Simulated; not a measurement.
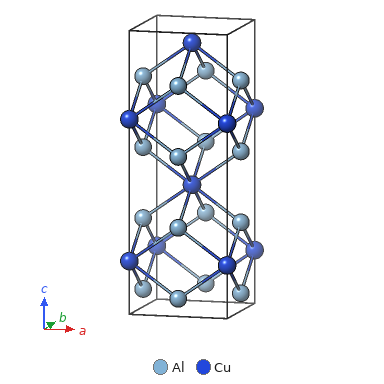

System: Al₂Cu, space group Fm-3m (No. 225). The picture shows the cell.

Starting cell:
```
CELL_PARAMETERS angstrom
-2.02463 -2.02463 -2.86301
-2.02463 -2.02463 2.86301
-8.09853 8.09853 0.00000
ATOMIC_POSITIONS crystal
Al 0.00000 0.50000 0.31250
Al 0.50000 0.00000 0.06250
Al 0.00000 0.50000 0.81250
Al 0.50000 0.00000 0.56250
Al 0.00000 0.50000 0.06250
Al 0.50000 0.00000 0.81250
Al 0.00000 0.50000 0.56250
Al 0.50000 0.00000 0.31250
Cu 0.00000 0.00000 0.18750
Cu 0.50000 0.50000 0.93750
Cu 0.00000 0.00000 0.68750
Cu 0.50000 0.50000 0.43750
```

Computed with an electronic-structure code: rigid slide of a crystal across a plane by tilting cell vector c, one fault a cell, unrelaxed, by plane-wave density functional theory with PAW datasets, free energies less that of the undisturbed cell; scalar-relativistic. Level: PBEsol, no spin polarisation.

```json
{"setting": "wave cutoff", "value": "420 eV"}
{"setting": "k mesh", "value": "12×12×4"}
{"setting": "occupations", "value": "Gaussian"}
{"setting": "smearing width", "value": "0.15 eV"}
{"setting": "k shift", "value": "(0, 0, 0) (mesh steps)"}
{"setting": "start", "value": "relaxed"}
{"setting": "height of the cut", "value": "0 (fraction of cell vector c)"}
{"setting": "slip vector", "value": "(1, 1) (multiples of cell vectors a and b)"}
```

Predict the fault energy and shear traction against slip. The slip takes the values 0.0000, 0.1667, 0.3333, 0.5000.

The highest fault energy among the points, a lower bound to the barrier to rigid slip along this vector, is 1730 mJ/m² at slip 0.333; a local minimum shows at slip 0.5 or so, which may mark a metastable fault. The shear traction goes from 0.00 GPa at slip 0.0000 to −0.08 GPa at 0.5000, not monotonically, with a high of 23.45 GPa at 0.1667 and a low of −21.18 GPa at 0.3333.

```
slip (fraction of the slip vector)  fault energy (mJ/m²)  shear traction (GPa)
                            0.0000                   0.0                  0.00
                            0.1667                1596.3                 23.45
                            0.3333                1727.8                -21.18
                            0.5000                 244.4                 -0.08
```

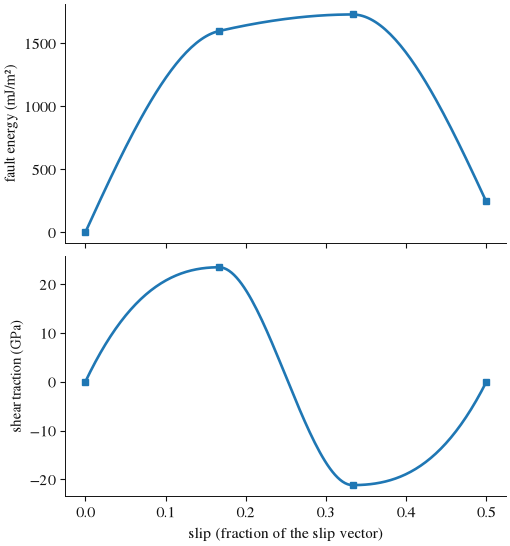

Time and hardware: 4 of the runs behind this (PBEsol single point; inputs of 12 atoms) took 40 to 89 s of wall time each, on 2 threads of Intel Xeon Platinum 8488C (Sapphire Rapids). Launch command: `dft run input.yaml --threads 2 --pin off --max-ram 5120MiB --backend cpu --events-out ev --progress --plain --runs-dir out`. The hosts were shared with other jobs. The program was a development build.
